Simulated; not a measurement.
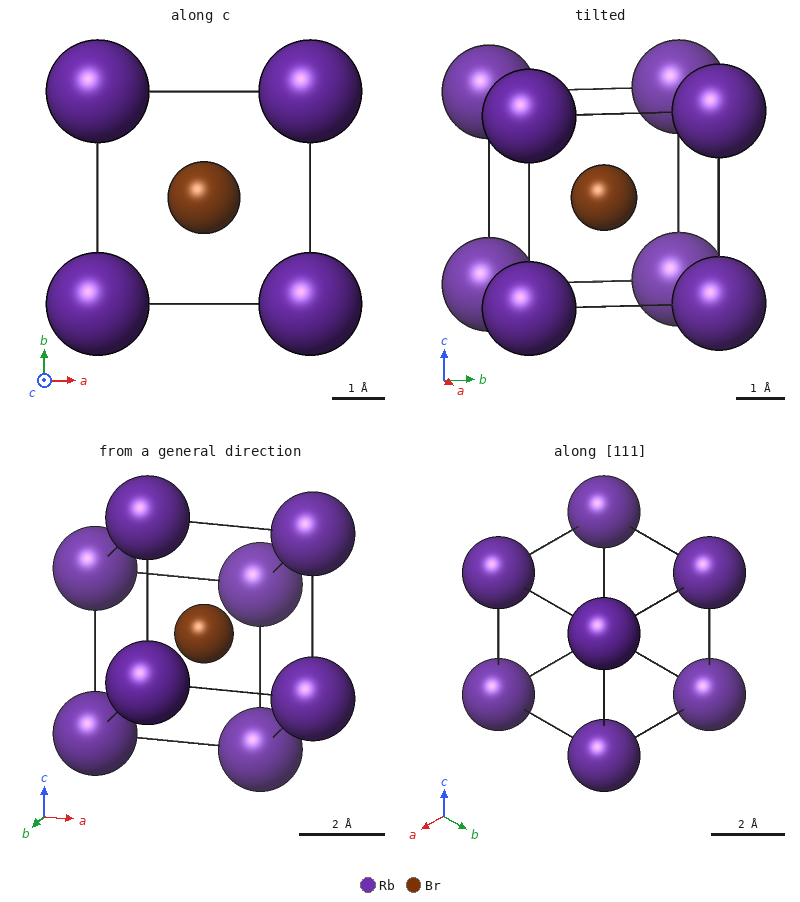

View along the c axis, slightly off an axis, from a general direction and along [111], drawn as a spheres-only model. The conventional unit cell is outlined; an atom on or near a face, edge or corner is repeated at each equivalent position.

### What ratio of elements does the structure have?

RbBr. The cell holds 1 Rb, 1 Br, counting shared atoms by their share.

### Which Bravais lattice does it have?

Primitive cubic.

### What space-group symmetry does the structure have?

Pm-3m (No. 221), with Rb on 1a and Br on 1b.

### Structure type?

Caesium chloride (CsCl, B2) type.

The structure was taken from a structure listed in the Materials Project. Earlier steps of the study may have refined or changed the cell and positions. The program was used for an electronic-structure calculation on it.

Time and hardware: a run of the calculation behind this (2 atoms in its input, 3 SCF iterations) took 5.1 s on one thread (processor not recorded). The program was a development build.
